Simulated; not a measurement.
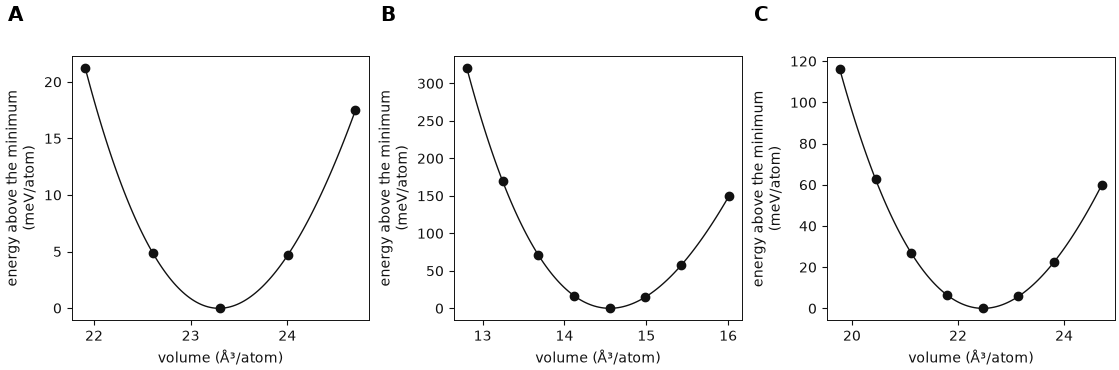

Each panel shows the energy above the minimum against volume for one of these solids: Re, P6_3/mmc (No. 194); SnAs, Fm-3m (No. 225); Zr, P6_3/mmc (No. 194).

Calculation: third-order Birch-Murnaghan fit to density functional energies at scaled volumes of the given relaxed cell, shape and atoms relaxed at each volume (as far as symmetry leaves them free); energies count from the fitted minimum; plane waves with PAW datasets, Γ-centred k mesh. Level: PBEsol, no spin polarisation.

Q: Match the panels to the solids.

A: A is SnAs (energy above the minimum from 0.0 meV/atom to 21.2 meV/atom, V0 23.29 Å³/atom, B0 73.5 GPa); B is Re (energy above the minimum from 0.0 meV/atom to 320.5 meV/atom, V0 14.55 Å³/atom, B0 390 GPa); C is Zr (energy above the minimum from 0.0 meV/atom to 116.1 meV/atom, V0 22.47 Å³/atom, B0 97.5 GPa).

For Re, limits of the calculation: far from the equilibrium volume.

Cost: 21 of the runs behind this (inputs of 2 atoms) took 1.5 to 67 s of wall time each (median 31 s), on one thread of various AMD EPYC, Arm Neoverse and Intel Xeon processors. The hosts were shared, so the times are rough. The program was a development build.
